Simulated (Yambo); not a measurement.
System: rocksalt GaN, space group Fm-3m, 2 atoms in the primitive cell; cubic a = 4.270 Å. Starting point: PBEsol, PseudoDojo 0.4 SR PBEsol stringent, no spin polarisation, no spin-orbit coupling, 6×6×6 k mesh, 1551 eV cutoff, fixed occupations (Yambo 5.3.0). Many-body step: HF with cutoff of exchange and Vxc 114 Ry.

In PBEsol the smallest gap over these k points is 0.35 eV, with direct gaps of 2.38 eV at Γ, 3.31 eV at X and 5.45 eV at (0.00, 0.17, −0.17).

What does HF give?

Answer. Over the k points that were corrected, the smallest gap goes from 0.35 eV in PBEsol ((0.00, 0.17, −0.17) to X) to 7.77 eV in HF ((0.00, 0.17, −0.17) to X), a change of +7.42 eV. Counted from the valence top, the lowest empty level moves by +7.33 eV at Γ, +7.42 eV at X and +8.63 eV at (0.00, 0.17, −0.17); over the 16 points that were corrected the shifts run from +7.33 to +8.71 eV: a spread of 1.38 eV on a mean of 8.17 eV, so one scissor shift doesn't describe this level. Only two empty levels a point were corrected, so a higher one could drop under them. The top filled level also moves against the valence top, by −0.77 eV at X. Down to 7.5 eV under the top, the filled levels drop by about 0.30 eV more for each eV of depth, so the valence band is stretched by about 30 %.

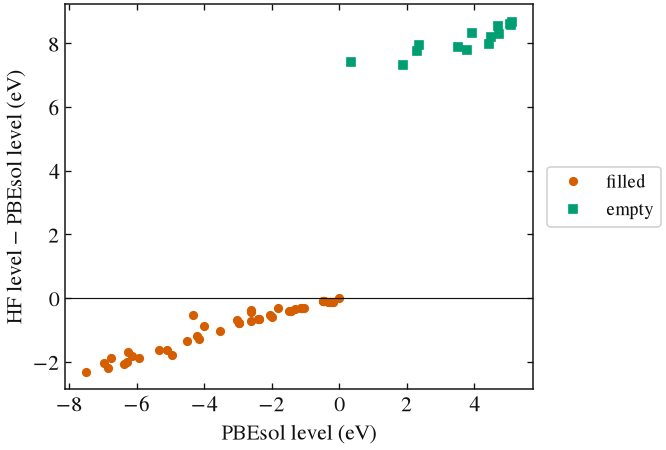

Change of each level from PBEsol to HF against its PBEsol energy, both sets counted from their own valence top. Levels over 8 eV under the top or 5 eV above the conduction bottom aren't drawn.

```csv
k point,PBEsol direct gap (eV),HF direct gap (eV)
Γ,2.38,9.79
X,3.31,11.50
"(0.00, 0.17, −0.17)",5.45,14.08
```

Hartree-Fock has no screening and overstates gaps by far. The k mesh is coarse (spacing up to 0.42 Å⁻¹), so the values aren't converged. The usual form of GaN is wurtzite.

Time and hardware: the Yambo run behind this (2 atoms in its input) took 45 s of wall time on one thread of Intel Xeon Platinum 8488C (Sapphire Rapids). The host was shared with other jobs. The ground-state run before it isn't counted.
